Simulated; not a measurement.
Start from this file.

```
P
1.0
     3.18522    0.00000    0.00000
     0.00000   33.81132    0.00000
     0.00000    0.00000    4.77105
P
4
Direct
  0.00000 0.47026 0.59215
  0.00000 0.52974 0.40785
  0.50000 0.52974 0.09215
  0.50000 0.47026 0.90785
```

**What would you see if this were drawn?**

The element is phosphorus. The cell holds four atoms. Around each P lie three P in a trigonal pyramidal arrangement at 2.19 Å. The contacts within bonding distance build P layers parallel to (010).

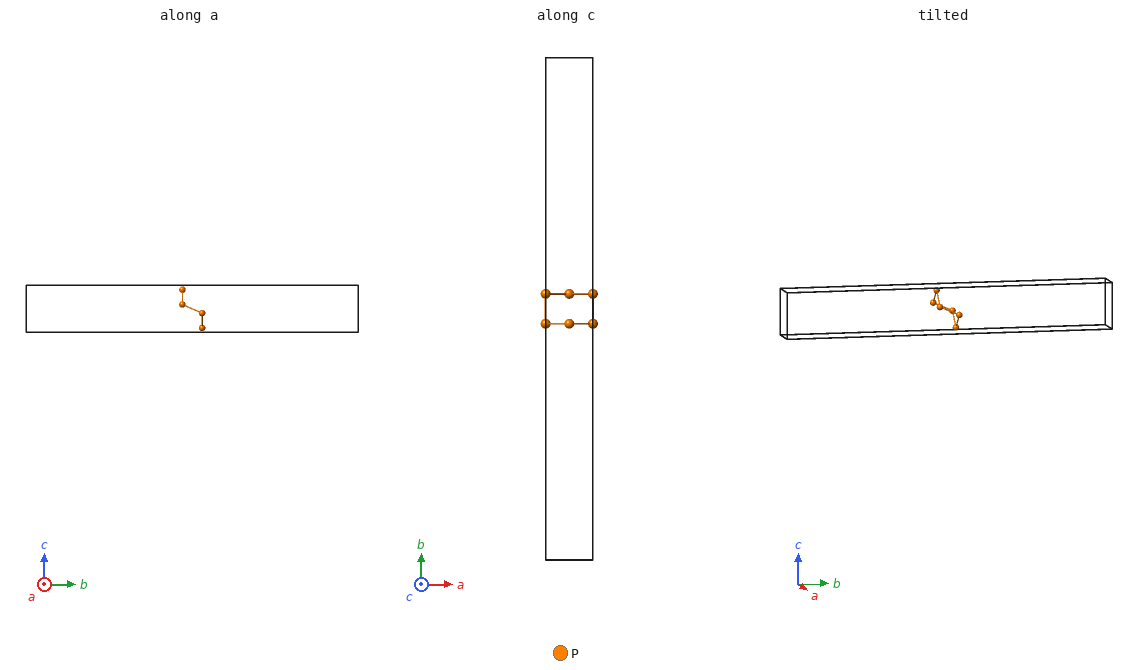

We look at a ball-and-stick model of the crystal along the a axis, along the c axis and slightly off an axis. The simulation cell is outlined; an atom on or near a face, edge or corner is repeated at each equivalent position.

The structure was taken from a structure listed in the Materials Project. The cell was then strained or its atoms displaced on purpose. An electronic-structure calculation with the program was run on it.

At this level of theory the run's own cell isn't at rest (forces up to 0.7 eV/Å), so its distances can differ from those at equilibrium, the more so the softer the solid.

The r2SCAN single point behind this (4 atoms in its input) took 66 s of wall time on one thread of Intel Xeon at 2.5 GHz (Skylake/Cascade Lake), with a peak memory of 1.5 GiB. Command: `dft run input.yaml --threads 1 --pin off --max-ram 2560MiB --backend cpu --events-out ev --progress --plain --runs-dir out`. The host was shared, so the time is rough. The program was a development build.
